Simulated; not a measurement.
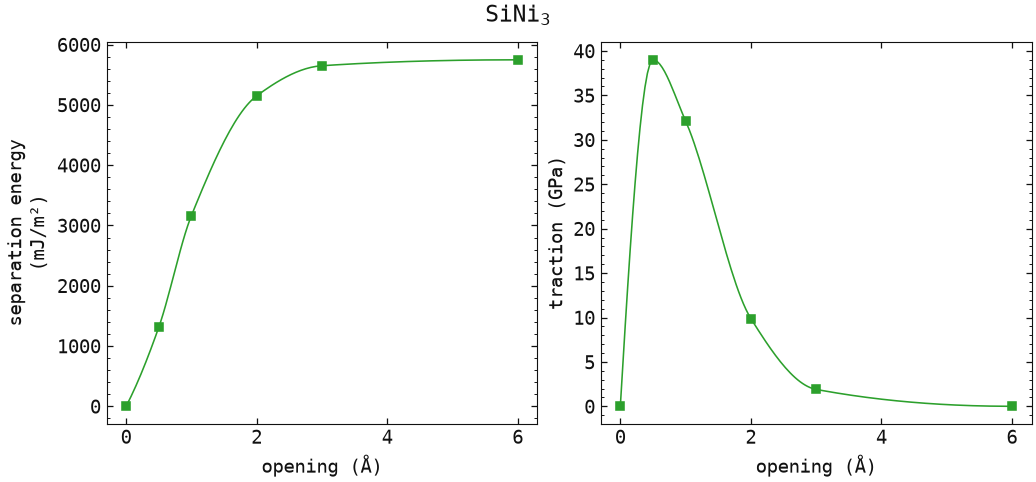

The figure shows the separation energy and traction against opening for SiNi₃, space group Pm-3m (No. 221).

Starting cell:
```yaml
crystal:
  lattice:
    - [0.00000, -3.46125, 0.00000]
    - [0.00000, 0.00000, -3.46125]
    - [10.38374, 0.00000, 0.00000]
  atoms:
    - { symbol: Si, position: [0.00000, 0.00000, 0.91665] }
    - { symbol: Si, position: [0.00000, 0.00000, 0.24998] }
    - { symbol: Si, position: [0.00000, 0.00000, 0.58332] }
    - { symbol: Ni, position: [0.50000, 0.50000, 0.91665] }
    - { symbol: Ni, position: [0.50000, 0.50000, 0.24998] }
    - { symbol: Ni, position: [0.50000, 0.50000, 0.58332] }
    - { symbol: Ni, position: [0.00000, 0.50000, 0.08332] }
    - { symbol: Ni, position: [0.00000, 0.50000, 0.41665] }
    - { symbol: Ni, position: [0.00000, 0.50000, 0.74998] }
    - { symbol: Ni, position: [0.50000, 0.00000, 0.08332] }
    - { symbol: Ni, position: [0.50000, 0.00000, 0.41665] }
    - { symbol: Ni, position: [0.50000, 0.00000, 0.74998] }
```

Computed with an electronic-structure code: rigid opening of a crystal across a plane by lengthening cell vector c along the normal, one cut a cell, unrelaxed, by plane-wave density functional theory with PAW datasets, free energies less that of the undisturbed cell; scalar-relativistic. Level: PBEsol, no spin polarisation.

- wave cutoff: 420 eV
- k mesh: 13×13×5
- occupations: Gaussian
- smearing width: 0.15 eV
- k shift: (0, 0, 0) (mesh steps)
- start: relaxed
- height of the cut: 0 (fraction of cell vector c)

### What work of separation does the curve reach?

The energy levels off at about 5750 mJ/m², the work of separating the two rigid halves, or 2870 mJ/m² for each new face on average.

### What does the separation energy do across the range?

It rises from 0.0 mJ/m² at opening 0.0 Å to 5747.8 mJ/m² at 6.0 Å.

Limits of the calculation: no spin polarisation, a magnetic state may lie lower.

The computed values:

```json
{"opening (Å)": "0.0", "separation energy (mJ/m²)": "0.0", "traction (GPa)": "0.03"}
{"opening (Å)": "0.5", "separation energy (mJ/m²)": "1310.0", "traction (GPa)": "39.00"}
{"opening (Å)": "1.0", "separation energy (mJ/m²)": "3162.6", "traction (GPa)": "32.12"}
{"opening (Å)": "2.0", "separation energy (mJ/m²)": "5149.7", "traction (GPa)": "9.88"}
{"opening (Å)": "3.0", "separation energy (mJ/m²)": "5649.7", "traction (GPa)": "1.91"}
{"opening (Å)": "6.0", "separation energy (mJ/m²)": "5747.8", "traction (GPa)": "0.01"}
```

Cost: 6 of the runs behind this (PBEsol single point; inputs of 12 atoms) took 50 s to 2.6 min of wall time each (median 1.7 min), on 2 threads of Arm Neoverse V1. Launch command: `dft run input.yaml --threads 2 --pin off --max-ram 5120MiB --backend cpu --events-out ev --progress --plain --runs-dir out`. The hosts were shared, so the times are rough. The program was a development build.
